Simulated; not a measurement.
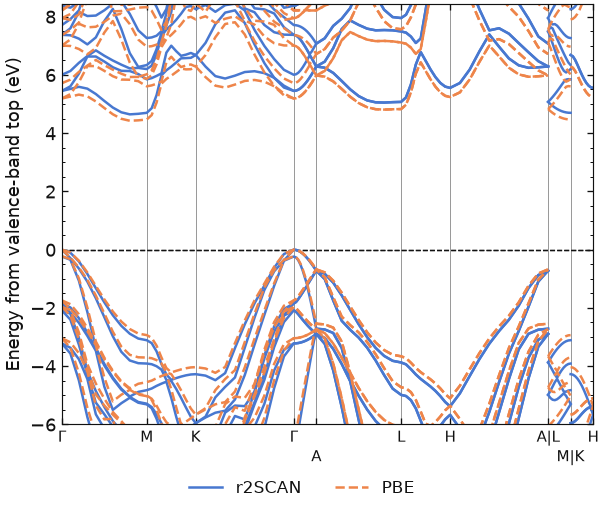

Band structures of C, space group P6_3/mmc (No. 194), 8 atoms in the cell (a = 2.522 Å, c = 8.237 Å (hexagonal axes)), by two methods on the same cell. Each is counted from its own valence-band top.

### What changes from one method to the other?

r2SCAN gives a gap of 4.64 eV along the path and PBE gives a gap of 4.42 eV along the path. Over the top 3 filled bands the two differ by 0.18 eV on average.

Settings. r2SCAN: built-in PAW, no spin polarisation, no spin-orbit coupling, 12×12×4 k mesh, 500 eV cutoff, Fermi-Dirac smearing of 0.05 eV. PBE: built-in PAW, no spin polarisation, no spin-orbit coupling, 12×12×4 k mesh, 420 eV cutoff, Fermi-Dirac smearing of 0.05 eV.

LDA, GGA and most meta-GGA functionals understate gaps. This is a hexagonal form of diamond, not graphite. r2SCAN: the PAW data sets were made with another functional.

Timing: of two timed runs behind this (inputs of 8 atoms), the shorter took 2.1 s of wall time and the longer 9.4 s, on 4 threads of Arm Neoverse V1 or Intel Xeon at 2.5 GHz (Skylake/Cascade Lake). The hosts were shared with other jobs. The program was a development build.
